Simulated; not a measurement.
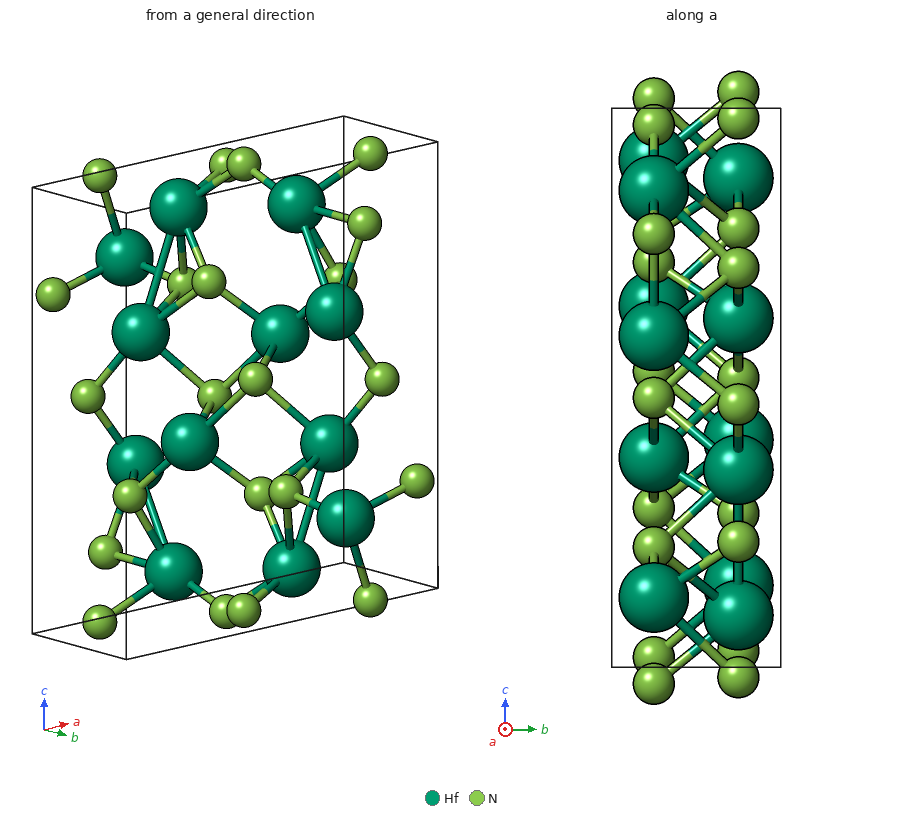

Shown here is a ball-and-stick view of the crystal, taken from a general direction and along the a axis. Atoms at the boundary of the conventional unit cell (the box) are drawn once for each face, edge or corner they touch.

**Find the formula by counting the atoms in the cell.**

Hf$_{3}$N$_{4}$. The cell holds 12 Hf, 16 N, counting shared atoms by their share.

**Identify the Bravais lattice.**

Primitive orthorhombic.

Its origin is a structure listed in the Materials Project. Earlier steps of the study may have refined or changed the cell and positions. The program was used for an electronic-structure calculation on it.

At this level of theory the cell isn't at rest (compressed, at 6 GPa), so its distances can differ from those at equilibrium, the more so the softer the solid.

The PBE single point behind this (28 atoms in its input) took 28 s of wall time on 4 threads of Intel Xeon Platinum 8259CL (Skylake/Cascade Lake), with a peak memory of 2.2 GiB. The host was shared with other jobs. The program was a development build.
